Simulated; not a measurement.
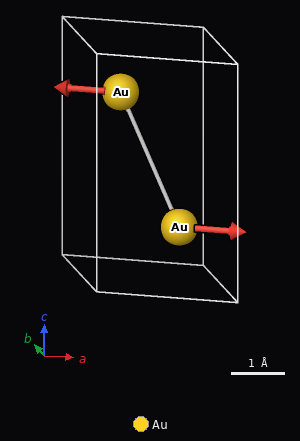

The lowest optical mode of a crystal of Au relaxed at 8 GPa, space group P6₃/mmc (No. 194), at the zone centre. The red arrows give the relative displacements of the atoms. A ball-and-stick model of the cell of the calculation, seen slightly off an axis.

The calculation used DFT LDA, scalar-relativistic, plane waves, PAW.

Input
```yaml
crystal:
  lattice:
    - [2.8045081355, 0.0, 0.0]
    - [-1.4022540677, 2.4287752905, 0.0]
    - [0.0, 0.0, 4.6931233054]
  atoms:
    - { symbol: Au, position: [0.3333333333, 0.6666666667, 0.75] }
    - { symbol: Au, position: [0.6666666667, 0.3333333333, 0.25] }
basis:
  ecutwfc: 420
kpoints:
  mp_grid: { grid: [18, 18, 10] }
hamiltonian:
  xc: lda
scf:
  occupations: { method: fermi_dirac, width: 0.15 }
output:
  eigenvalues: true
phonons:
  method: dfpt
  eigenvectors: true
```

Launched with:
```bash
dft run input.yaml --threads 1 --pin off --max-ram 3072MiB --backend cpu --events-out ev --progress --plain --runs-dir out
```

The frequencies depend somewhat on the k-mesh and the smearing.

Question: Is this crystal at a minimum with respect to the drawn distortion?

Answer: Yes: this softest mode has a real frequency, and so have all others here. That speaks for this wave vector alone: the rest of the zone isn't judged here. This is the E₂g mode (doubly degenerate; one member of the set is drawn) at 47 cm⁻¹, the lowest optical level, Raman-active by symmetry. All motion is along a; atoms of one kind move against one another, with no net shift of their sublattice.

Timing: the LDA phonon run behind this took 1.8 min (wall time) on one thread of Arm Neoverse V1, with a peak memory of 1.2 GiB. The host was shared, so the time is rough. The program was a development build.
